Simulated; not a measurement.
The structure in question:

```
CELL_PARAMETERS angstrom
5.05859 0.00000 0.00000
0.00000 5.05859 0.00000
0.00000 0.00000 5.05859
ATOMIC_POSITIONS crystal
Hf 0.00000 0.00000 0.00000
O 0.25000 0.75000 0.75000
O 0.25000 0.25000 0.75000
Hf 0.00000 0.50000 0.50000
O 0.25000 0.25000 0.25000
O 0.25000 0.75000 0.25000
Hf 0.50000 0.00000 0.50000
O 0.75000 0.75000 0.25000
O 0.75000 0.25000 0.25000
Hf 0.50000 0.50000 0.00000
O 0.75000 0.25000 0.75000
O 0.75000 0.75000 0.75000
```

Question: Say what kind of structure these coordinates give.

Answer: The structure is one of HfO$_{2}$. Space group Fm-3m (No. 225), lattice face-centred cubic. In terms of structure types, this is fluorite (CaF₂ type). The cell has 12 atoms, namely 4 Hf, 8 O. The polyhedra are HfO8 cubes; they share edges. Hf is coordinated by eight O in a cubic arrangement at 2.19 Å. The O atoms are each bonded to four Hf in a tetrahedral arrangement at 2.19 Å. Some metal-metal contacts may not be counted. The bonds build a three-dimensional framework.

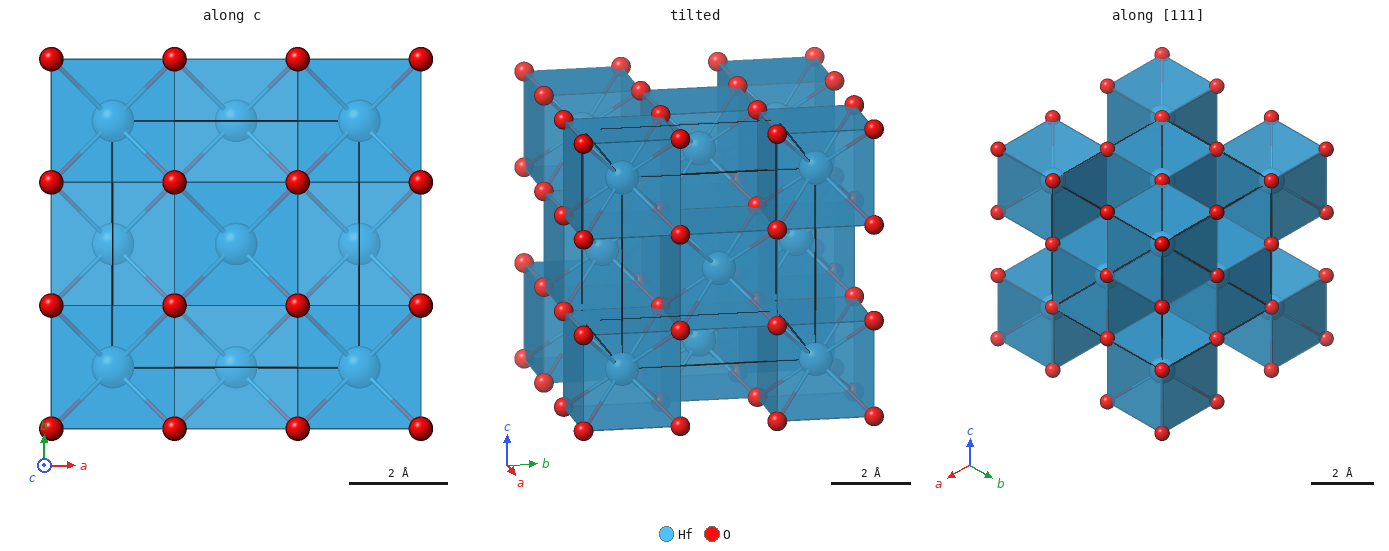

Polyhedral representation of a periodic structure, projected along the c axis, slightly off an axis and along [111]. The box is the conventional unit cell; atoms on or close to its faces, edges and corners are drawn wherever they repeat. A few atoms beyond the faces are included. Colours: hafnium blue, oxygen red.

Provenance: a structure listed in the Materials Project, with elements exchanged, so it need not be a known form of the compound. Atoms and cell were optimised with DFT r2SCAN, scalar-relativistic, plane waves, PAW.

The r2SCAN cell relaxation behind this (3 atoms in its input) took 10 s of wall time on one thread of Intel Xeon Platinum 8488C (Sapphire Rapids), with a peak memory of 0.47 GiB. The command was `dft run input.yaml --threads 1 --pin off --max-ram 2560MiB --backend cpu --events-out ev --progress --plain --runs-dir out`. The host was shared, and the program was a development build.
